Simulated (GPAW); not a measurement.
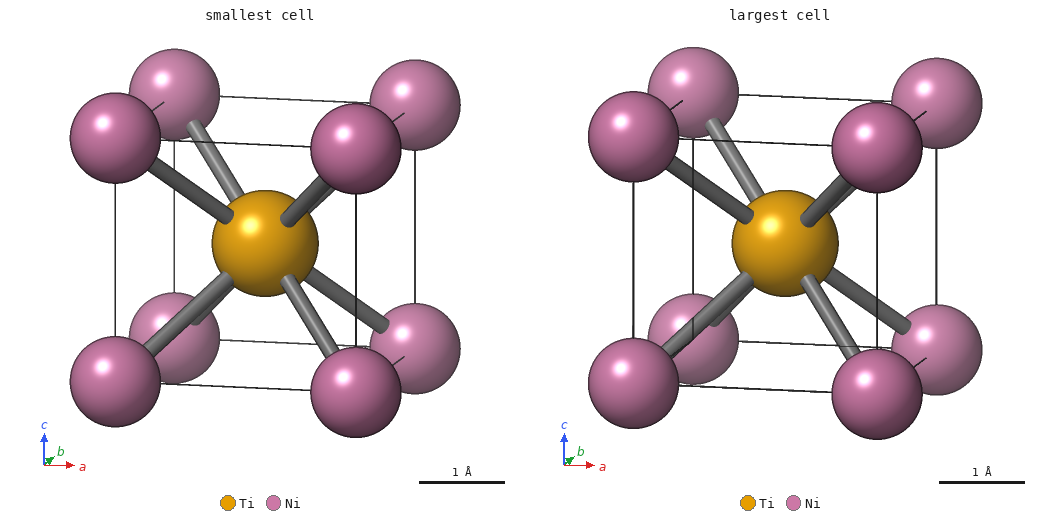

TiNi, caesium chloride (CsCl, B2) type, space group Pm-3m (No. 221), relaxed (cell and atoms, zero pressure) with five choices of dispersion term on top of PBEsol; the smallest and the largest of the relaxed conventional cells are drawn to one scale (sticks follow a distance rule). The start was a structure listed in the Materials Project. It needn't be the stable form of this composition.

Alike in all runs: GPAW 26.7.0; functional PBEsol; potentials PAW data sets generated in the run's folder for this functional; cutoff 600 eV; k mesh 9 × 9 × 9 on the run's cell of 2 atoms; occupations fermi-dirac, width 0.05 eV; collinear spin, ferromagnetic start; no spin-orbit coupling. All runs are metallic.

| level | volume (Å³/atom) | a (Å) |
| --- | --- | --- |
| D3(BJ) | 12.67 | 2.937 |
| D3(BJ)-ATM | 12.77 | 2.945 |
| D4 | 12.99 | 2.961 |
| none | ? | ? |
| D3 | 12.75 | 2.943 |

Question: What does none give?

Answer: Volume 13.14 Å³/atom; a 2.973 Å. That is the largest volume of all.

Question: Order the levels by the relaxed volume, smallest first.

Answer: D3(BJ) (12.67 Å³/atom), D3 (12.75 Å³/atom), D3(BJ)-ATM (12.77 Å³/atom), D4 (12.99 Å³/atom), none (13.14 Å³/atom). Rows within a few tenths of a per cent can't be told apart.

Caveat: each step starts from the last one's moments, so a moment once lost doesn't come back; the grids may change between steps; pairwise dispersion terms can overbind metals strongly.

Timing: 5 timed runs behind this (inputs of 2 atoms) took 1.9 to 2.5 min of wall time each (median 2.5 min), on one thread of Arm Neoverse V2. Among them: PBEsol cell relaxation, 1.9 min; PBEsol+D4 cell relaxation, 2 min; PBEsol+D3 cell relaxation, 2.5 min; PBEsol+D3(BJ) cell relaxation, 2.5 min. Each time covers all that its run computed. The hosts were shared with other jobs.
